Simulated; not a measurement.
# NbPS: Wannier runs under varied settings

Aim: run 5 Wannier inputs for NbPS as typed, and read from each log whether it ends well.

Method: plane waves, PAW; the settings change from run to run, as each input shows.

## Step 1: The starting structure

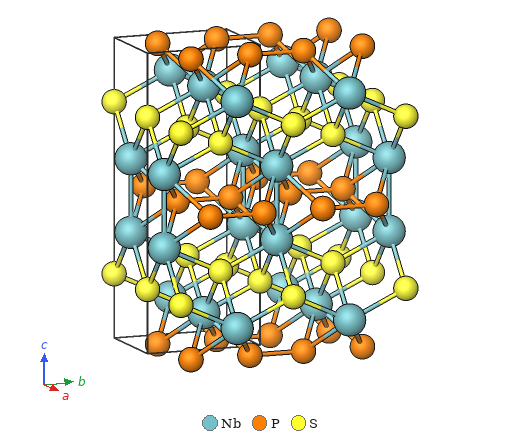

Start, viewed slightly off an axis; niobium teal, phosphorus orange, sulfur yellow. 2×2×1 cells are drawn. Atoms on the faces are drawn again on the opposite ones. The cell drawn here is the conventional one.

Coordinates:

```cif
data_structure
_symmetry_space_group_name_H-M 'P 1'
_symmetry_Int_Tables_number 1
_cell_length_a 6.6347
_cell_length_b 6.6347
_cell_length_c 6.6347
_cell_angle_alpha 149.402
_cell_angle_beta 138.417
_cell_angle_gamma 52.500
_cell_volume 98.13
loop_
_atom_site_label
_atom_site_type_symbol
_atom_site_fract_x
_atom_site_fract_y
_atom_site_fract_z
_atom_site_occupancy
Nb1 Nb 0.37750 0.87750 0.50000 1
Nb2 Nb 0.62250 0.12250 0.50000 1
P1 P 0.23771 0.50000 0.73771 1
P2 P 0.76229 0.50000 0.26229 1
S1 S 0.78638 0.78638 0.00000 1
S2 S 0.21362 0.21362 0.00000 1
```

Cell and atoms come from an earlier r2SCAN relaxation.

## Step 2: Try 1

Contents of input.yaml:

```yaml
crystal:
  lattice:
    - [-1.7505901886, 2.3550838498, 5.9504704371]
    - [1.7505901886, -2.3550838498, 5.9504704371]
    - [1.7505901886, 2.3550838498, -5.9504704371]
  atoms:
    - { symbol: Nb, position: [0.377503519, 0.877503519, 0.5] }
    - { symbol: Nb, position: [0.622496481, 0.122496481, 0.5] }
    - { symbol: P, position: [0.2377053188, 0.5, 0.7377053188] }
    - { symbol: P, position: [0.7622946812, 0.5, 0.2622946812] }
    - { symbol: S, position: [0.7863816776, 0.7863816776, 0.0] }
    - { symbol: S, position: [0.2136183224, 0.2136183224, 0.0] }
kpoints:
  mp_grid: { grid: [8, 8, 8] }
  band_path:
    path:
      - [[0.0, 0.0, 0.0], [0.5, 0.5, -0.5], [0.2716374653334, 0.7283625346666, -0.2716374653334]]
      - [[-0.2716374653334, 0.2716374653334, 0.2716374653334], [0.0, 0.0, 0.0], [0.2891606735926, -0.2891606735926, 0.2891606735926]]
      - [[0.7108393264074, 0.2891606735926, -0.2891606735926], [0.5, 0.5, -0.5]]
      - [[0.0, 0.0, 0.0], [1.540621477159e-17, 0.5, 1.993328168912e-17], [0.25, 0.25, 0.25], [0.5, -1.993328168912e-17, 1.993328168912e-17], [0.0, 0.0, 0.0], [4.150111519657e-17, 5.640434550318e-18, 0.5], [0.25, 0.25, 0.25]]
    npoints: 10
hamiltonian:
  xc: pbe
scf:
  occupations: { method: fermi_dirac, width: 0.02 }
  n_extra_bands: 6
output:
  forces: false
  stress: false
  eigenvalues: true
  wannier:
    kmesh: [6, 6, 6]
    projections:
      - { species: S, l: s, shell: 3 }
      - { species: S, l: p, shell: 3 }
      - { species: P, l: s, shell: 3 }
      - { species: P, l: p, shell: 3 }
    minimise: true
    write_hr: true
    conv_tol: 1.0e-08
    max_iter: 3000
  write_density: true
  write_potential: true
  elf: true
  volumetric_format: npy
```

On the command line:

```bash
$ dft run input.yaml --threads 2 --pin off --max-ram 20275MiB --backend cpu --events-out ev --progress --plain --runs-dir out
```

The program printed, shortened:

```text
[...]
scf.n_extra_bands = 6 over 24 filled bands (N_el = 48.0): the run solves 30 bands
[...]
Pseudopotentials: kind: paw
Pseudopotential: Nb, paw, valence charge 13, recommended cutoff 420 eV (normal), Nb.paw
Pseudopotential: P, paw, valence charge 5, recommended cutoff 420 eV (normal), P.paw
Pseudopotential: S, paw, valence charge 6, recommended cutoff 420 eV (normal), S.paw
Functional definition: PBE
[...]
Crystal: 6 atoms, lattice volume = 98.130 Å³
Basis set: ecut = 420 eV, 1913 PW (Γ), FFT grids on a1−a2, a2, a2+a3
Bands: 30, of which v1, the nominal top of the filled ones, is band 24 counted from 1 (23 counted from 0)
Symmetry: 8 space group operations
Space group: Immm (ITA 71), of the structure as read, at distance tolerance 4.6e-5 Å
k-points: 95 of 512
[...]
SCF iter   1: F=—  HF=-12425.135164 eV  |F-HF|=—  |Δ(HF+E_count)|=         —  Δρ=5.66e-3  dr2=1.44e-2  ethr=1.77e-3  ⟨swp⟩=6.7  Hψ=14200  notcnv=0
[...]
SCF iter   6: F=-12425.141097 eV  HF=-12425.141097 eV  |F-HF|=7.86e-9  |Δ(HF+E_count)|=   1.34e-7  Δρ=4.84e-6  dr2=4.09e-8  ethr=2.08e-10  ⟨swp⟩=5.7  Hψ=7591  notcnv=0
[...]
NSCF: frozen V_eff on 114 k-points
NSCF: frozen V_eff on 49 k-points
WARN: eigensolver did not converge in 32 slots of this pass, the one above among them; of largest residual over every band (k=46): 1 band(s) unlocked (lowest unlocked band 29, counted from 0; max residual 6.31e-3 eV among the unlocked bands, 6.31e-3 eV over every band); of lowest unlocked [...]
the Wannier pass solved 49 of the 216 points of its mesh, and has the states at the others by symmetry: states obtained by the crystal's operations at points that were solved too leave a residual of 3.61e-13 eV (read by the count's bands and the next), within 1.11e-5 eV
NSCF: frozen V_eff on 49 k-points
the Wannier pass solved 49 of the 216 points of its mesh, and has the states at the others by symmetry: states obtained by the crystal's operations at points that were solved too leave a residual of 3.43e-13 eV (read by the count's bands and the next), within 1.11e-5 eV
NSCF: frozen V_eff on 49 k-points
the Wannier pass solved 49 of the 216 points of its mesh, and has the states at the others by symmetry: states obtained by the crystal's operations at points that were solved too leave a residual of 7.16e-13 eV (read by the count's bands and the next), within 1.11e-5 eV
SCF converged after 6 iterations
Free energy (F): -12425.141097 eV
[...]
E sigma→0 (E₀):  -12425.138698 eV
Entropy (-TS):   -0.004798 eV (-0.800 meV/atom)
Fermi energy:    13.291075 eV
[...]
--- Band table (eV; the first three rows and the last of 95) ---
[...]
Wannier search: line search 1 of at most 3000: gauge-dependent spread (as the search counts it) 10.5120868 Å², largest recent change 1.5e0 Å² and fall left 4.3e-3 Å² against conv_tol 1.0e-8 Å², 0 stops escaped
WARN: <dir> 66 periodic images of 66 elements of H(R) lie 4.88e-4 to 1.95e-3 Å beyond their element's nearest image, near the 9.77e-4 Å window within which an element is shared among its images; whether they share it moves the interpolated H(k) by 1.5e-2 eV (Frobenius norm, root mean [...]
```

Wall time 35 s (2 threads of AMD EPYC 7R13 (Zen 3), shared host); peak memory 1.1 GiB.

The run ended, but the log doubts its result. The cause: the eigensolver left some bands unconverged. The analysis is set aside.

## Step 3: Try 2

Edit input.yaml of step 2 so:

```diff
@@ -31,3 +31,3 @@
   wannier:
-    kmesh: [6, 6, 6]
+    kmesh: [4, 4, 4]
     projections:
@@ -41,5 +41 @@
     max_iter: 3000
-  write_density: true
-  write_potential: true
-  elf: true
-  volumetric_format: npy
```

On the command line:

```bash
$ dft run input.yaml --threads 2 --pin off --max-ram 20275MiB --backend cpu --events-out ev --progress --plain --runs-dir out
```

The program printed, shortened:

```text
[...]
scf.n_extra_bands = 6 over 24 filled bands (N_el = 48.0): the run solves 30 bands
[...]
[... 5 set-up lines as earlier in the session ...]
[...]
Crystal: 6 atoms, lattice volume = 98.130 Å³
Basis set: ecut = 420 eV, 1913 PW (Γ), FFT grids on a1+a3, a2+a3, a3
Bands: 30, of which v1, the nominal top of the filled ones, is band 24 counted from 1 (23 counted from 0)
[... 2 set-up lines as earlier in the session ...]
k-points: 95 of 512
[...]
SCF iter   1: F=—  HF=-12425.135178 eV  |F-HF|=—  |Δ(HF+E_count)|=         —  Δρ=5.66e-3  dr2=1.43e-2  ethr=1.77e-3  ⟨swp⟩=6.6  Hψ=14144  notcnv=0
[...]
SCF iter   6: F=-12425.141120 eV  HF=-12425.141120 eV  |F-HF|=8.15e-9  |Δ(HF+E_count)|=   1.30e-7  Δρ=4.84e-6  dr2=4.13e-8  ethr=2.08e-10  ⟨swp⟩=5.6  Hψ=7599  notcnv=0
[...]
NSCF: frozen V_eff on 114 k-points
[...]
WARN: eigensolver did not converge in 10 slots of this pass, the one above among them; of largest residual over every band (k=15): 1 band(s) unlocked (lowest unlocked band 29, counted from 0; max residual 1.59e-3 eV among the unlocked bands, 1.59e-3 eV over every band); of lowest unlocked [...]
NSCF: frozen V_eff on 21 k-points
the Wannier pass solved 21 of the 64 points of its mesh, and has the states at the others by symmetry: states obtained by the crystal's operations at points that were solved too leave a residual of 4.72e-13 eV (read by the count's bands and the next), within 1.11e-5 eV
NSCF: frozen V_eff on 21 k-points
the Wannier pass solved 21 of the 64 points of its mesh, and has the states at the others by symmetry: states obtained by the crystal's operations at points that were solved too leave a residual of 3.84e-13 eV (read by the count's bands and the next), within 1.11e-5 eV
SCF converged after 6 iterations
Free energy (F): -12425.141120 eV
[...]
E sigma→0 (E₀):  -12425.138721 eV
Entropy (-TS):   -0.004798 eV (-0.800 meV/atom)
Fermi energy:    13.291075 eV
[...]
--- Band table (eV; the first three rows and the last of 95) ---
[...]
Wannier search: line search 1 of at most 3000: gauge-dependent spread (as the search counts it) 10.0183574 Å², largest recent change 1.2e0 Å² and fall left 5.4e-3 Å² against conv_tol 1.0e-8 Å², 0 stops escaped
WARN: <dir> 56 periodic images of 54 elements of H(R) lie 4.88e-4 to 1.95e-3 Å beyond their element's nearest image, near the 9.77e-4 Å window within which an element is shared among its images; whether they share it moves the interpolated H(k) by 2.9e-2 eV (Frobenius norm, root mean [...]
```

Run time: 17 s. Hardware: 2 threads of AMD EPYC 7R13 (Zen 3), shared host; peak memory 0.71 GiB.

The run ended, but the log doubts its result. The cause: the eigensolver left some bands unconverged. The analysis is set aside.

## Step 4: Try 3

Edit input.yaml of step 3 so:

```diff
@@ -31,3 +31,3 @@
   wannier:
-    kmesh: [4, 4, 4]
+    kmesh: [8, 8, 8]
     projections:
```

On the command line:

```bash
$ dft run input.yaml --threads 2 --pin off --max-ram 20275MiB --backend cpu --events-out ev --progress --plain --runs-dir out
```

The program printed, shortened:

```text
[...]
scf.n_extra_bands = 6 over 24 filled bands (N_el = 48.0): the run solves 30 bands
[...]
[... 5 set-up lines as earlier in the session ...]
[...]
Crystal: 6 atoms, lattice volume = 98.130 Å³
Basis set: ecut = 420 eV, 1913 PW (Γ), FFT grids on a1+a3, a2+a3, a3
Bands: 30, of which v1, the nominal top of the filled ones, is band 24 counted from 1 (23 counted from 0)
[... 2 set-up lines as earlier in the session ...]
k-points: 95 of 512
[...]
SCF iter   1: F=—  HF=-12425.135178 eV  |F-HF|=—  |Δ(HF+E_count)|=         —  Δρ=5.66e-3  dr2=1.43e-2  ethr=1.77e-3  ⟨swp⟩=6.6  Hψ=14144  notcnv=0
[...]
SCF iter   6: F=-12425.141120 eV  HF=-12425.141120 eV  |F-HF|=8.15e-9  |Δ(HF+E_count)|=   1.30e-7  Δρ=4.84e-6  dr2=4.13e-8  ethr=2.08e-10  ⟨swp⟩=5.6  Hψ=7599  notcnv=0
[...]
NSCF: frozen V_eff on 114 k-points
[...]
WARN: eigensolver did not converge in 59 slots of this pass, the one above among them; of largest residual over every band (k=89): 1 band(s) unlocked (lowest unlocked band 29, counted from 0; max residual 7.67e-3 eV among the unlocked bands, 7.67e-3 eV over every band); of lowest unlocked [...]
NSCF: frozen V_eff on 98 k-points
the Wannier pass solved 98 of the 512 points of its mesh, and has the states at the others by symmetry: states obtained by the crystal's operations at points that were solved too leave a residual of 5.46e-13 eV (read by the count's bands and the next), within 1.11e-5 eV
SCF converged after 6 iterations
Free energy (F): -12425.141120 eV
[...]
E sigma→0 (E₀):  -12425.138721 eV
Entropy (-TS):   -0.004798 eV (-0.800 meV/atom)
Fermi energy:    13.291075 eV
[...]
--- Band table (eV; the first three rows and the last of 95) ---
[...]
Wannier search: line search 1 of at most 3000: gauge-dependent spread (as the search counts it) 10.8265673 Å², largest recent change 1.7e0 Å² and fall left 4.3e-3 Å² against conv_tol 1.0e-8 Å², 0 stops escaped
Wannier search: line search 100 of at most 3000: gauge-dependent spread (as the search counts it) 5.1685840 Å², largest recent change 3.6e-8 Å² and fall left 1.9e-10 Å² against conv_tol 1.0e-8 Å², 1 stop escaped
WARN: <dir> 498 periodic images of 474 elements of H(R) lie 4.88e-4 to 1.95e-3 Å beyond their element's nearest image, near the 9.77e-4 Å window within which an element is shared among its images; whether they share it moves the interpolated H(k) by 1.6e-2 eV (Frobenius norm, root mean [...]
```

It took 65 s on 2 threads of AMD EPYC 7R13 (Zen 3), shared host; peak memory 1.7 GiB.

The run ended, but the log doubts its result. The cause: the eigensolver left some bands unconverged. The analysis is set aside.

## Step 5: Try 4

Edit input.yaml of step 4 so:

```diff
@@ -31,8 +31,4 @@
   wannier:
-    kmesh: [8, 8, 8]
-    projections:
-      - { species: S, l: s, shell: 3 }
-      - { species: S, l: p, shell: 3 }
-      - { species: P, l: s, shell: 3 }
-      - { species: P, l: p, shell: 3 }
+    kmesh: [6, 6, 6]
+    projections: [{ species: S, l: p, shell: 3 }, { species: P, l: p, shell: 3 }]
     minimise: true
@@ -41 +37,5 @@
     max_iter: 3000
+  write_density: true
+  write_potential: true
+  elf: true
+  volumetric_format: npy
```

On the command line:

```bash
$ dft run input.yaml --threads 2 --pin off --max-ram 20275MiB --backend cpu --events-out ev --progress --plain --runs-dir out
```

The program printed, shortened:

```text
[...]
scf.n_extra_bands = 6 over 24 filled bands (N_el = 48.0): the run solves 30 bands
[...]
[... 5 set-up lines as earlier in the session ...]
[...]
Crystal: 6 atoms, lattice volume = 98.130 Å³
Basis set: ecut = 420 eV, 1913 PW (Γ), FFT grids on a1−a2, a2, a2+a3
Bands: 30, of which v1, the nominal top of the filled ones, is band 24 counted from 1 (23 counted from 0)
[... 2 set-up lines as earlier in the session ...]
k-points: 95 of 512
[...]
SCF iter   1: F=—  HF=-12425.135164 eV  |F-HF|=—  |Δ(HF+E_count)|=         —  Δρ=5.66e-3  dr2=1.44e-2  ethr=1.77e-3  ⟨swp⟩=6.7  Hψ=14200  notcnv=0
[...]
SCF iter   6: F=-12425.141097 eV  HF=-12425.141097 eV  |F-HF|=7.86e-9  |Δ(HF+E_count)|=   1.34e-7  Δρ=4.84e-6  dr2=4.09e-8  ethr=2.08e-10  ⟨swp⟩=5.7  Hψ=7591  notcnv=0
[...]
NSCF: frozen V_eff on 114 k-points
[...]
WARN: eigensolver did not converge in 32 slots of this pass, the one above among them; of largest residual over every band (k=46): 1 band(s) unlocked (lowest unlocked band 29, counted from 0; max residual 6.31e-3 eV among the unlocked bands, 6.31e-3 eV over every band); of lowest unlocked [...]
NSCF: frozen V_eff on 49 k-points
the Wannier pass solved 49 of the 216 points of its mesh, and has the states at the others by symmetry: states obtained by the crystal's operations at points that were solved too leave a residual of 2.72e-13 eV (read by the count's bands and the next), within 1.11e-5 eV
NSCF: frozen V_eff on 49 k-points
the Wannier pass solved 49 of the 216 points of its mesh, and has the states at the others by symmetry: states obtained by the crystal's operations at points that were solved too leave a residual of 5.92e-13 eV (read by the count's bands and the next), within 1.11e-5 eV
SCF converged after 6 iterations
Free energy (F): -12425.141097 eV
[...]
E sigma→0 (E₀):  -12425.138698 eV
Entropy (-TS):   -0.004798 eV (-0.800 meV/atom)
Fermi energy:    13.291075 eV
[...]
--- Band table (eV; the first three rows and the last of 95) ---
[...]
Wannier search: line search 1 of at most 3000: gauge-dependent spread (as the search counts it) 2.0682421 Å², largest recent change 3.9e-1 Å² and fall left 6.5e-4 Å² against conv_tol 1.0e-8 Å², 0 stops escaped
WARN: <dir> 16 periodic images of 16 elements of H(R) lie 4.88e-4 to 1.95e-3 Å beyond their element's nearest image, near the 9.77e-4 Å window within which an element is shared among its images; whether they share it moves the interpolated H(k) by 1.9e-3 eV (Frobenius norm, root mean [...]
```

Wall time 30 s (2 threads of AMD EPYC 7R13 (Zen 3), shared host); peak memory 1 GiB.

The run ended, but the log doubts its result. The cause: the eigensolver left some bands unconverged. The analysis is set aside.

## Step 6: Try 5

Edit input.yaml of step 5 so:

```diff
@@ -32,3 +32,6 @@
     kmesh: [6, 6, 6]
-    projections: [{ species: S, l: p, shell: 3 }, { species: P, l: p, shell: 3 }]
+    projections:
+      - { species: Nb, l: d, shell: 4 }
+      - { species: S, l: p, shell: 3 }
+      - { species: P, l: p, shell: 3 }
     minimise: true
```

On the command line:

```bash
$ dft run input.yaml --threads 2 --pin off --max-ram 20275MiB --backend cpu --events-out ev --progress --plain --runs-dir out
```

The program printed, shortened:

```text
[...]
scf.n_extra_bands = 6 over 24 filled bands (N_el = 48.0): the run solves 30 bands
[...]
[... 5 set-up lines as earlier in the session ...]
[...]
Crystal: 6 atoms, lattice volume = 98.130 Å³
Basis set: ecut = 420 eV, 1913 PW (Γ), FFT grids on a1−a2, a2, a2+a3
Bands: 30, of which v1, the nominal top of the filled ones, is band 24 counted from 1 (23 counted from 0)
[... 2 set-up lines as earlier in the session ...]
k-points: 95 of 512
[...]
SCF iter   1: F=—  HF=-12425.135164 eV  |F-HF|=—  |Δ(HF+E_count)|=         —  Δρ=5.66e-3  dr2=1.44e-2  ethr=1.77e-3  ⟨swp⟩=6.7  Hψ=14200  notcnv=0
[...]
WARN: eigensolver did not converge in 32 slots of this pass, the one above among them; of largest residual over every band (k=46): 1 band(s) unlocked (lowest unlocked band 29, counted from 0; max residual 6.31e-3 eV among the unlocked bands, 6.31e-3 eV over every band); of lowest unlocked [...]
the Wannier pass solved 49 of the 216 points of its mesh, and has the states at the others by symmetry: states obtained by the crystal's operations at points that were solved too leave a residual of 3.61e-13 eV (read by the count's bands and the next), within 1.11e-5 eV
NSCF: frozen V_eff on 49 k-points
the Wannier pass solved 49 of the 216 points of its mesh, and has the states at the others by symmetry: states obtained by the crystal's operations at points that were solved too leave a residual of 2.74e-13 eV (read by the count's bands and the next), within 1.11e-5 eV
SCF converged after 6 iterations
Free energy (F): -12425.141097 eV
[...]
E sigma→0 (E₀):  -12425.138698 eV
Entropy (-TS):   -0.004798 eV (-0.800 meV/atom)
Fermi energy:    13.291075 eV
[...]
--- Band table (eV; the first three rows and the last of 95) ---
[...]
Wannier search: line search 1 of at most 3000: gauge-dependent spread (as the search counts it) 4.1156972 Å², largest recent change 1.2e0 Å² and fall left 2.1e-3 Å² against conv_tol 1.0e-8 Å², 0 stops escaped
```

Run time: 28 s. Hardware: 2 threads of AMD EPYC 7R13 (Zen 3), shared host; peak memory 1 GiB.

The run ended, but the log doubts its result. The cause: the eigensolver left some bands unconverged. The analysis is set aside.

## Step 7: Summary

```tsv
try	settings	ended	fault	time
1	PBE, 16 functions, 6×6×6	ended with warnings	the eigensolver left some bands unconverged	35 s
2	PBE, 16 functions, 4×4×4	ended with warnings	the eigensolver left some bands unconverged	17 s
3	PBE, 16 functions, 8×8×8	ended with warnings	the eigensolver left some bands unconverged	65 s
4	PBE, 12 functions, 6×6×6	ended with warnings	the eigensolver left some bands unconverged	30 s
5	PBE, 22 functions, 6×6×6	ended with warnings	the eigensolver left some bands unconverged	28 s
```

In words: 5 ended with warnings. No run passed without a fault or warning, so no result is quoted.
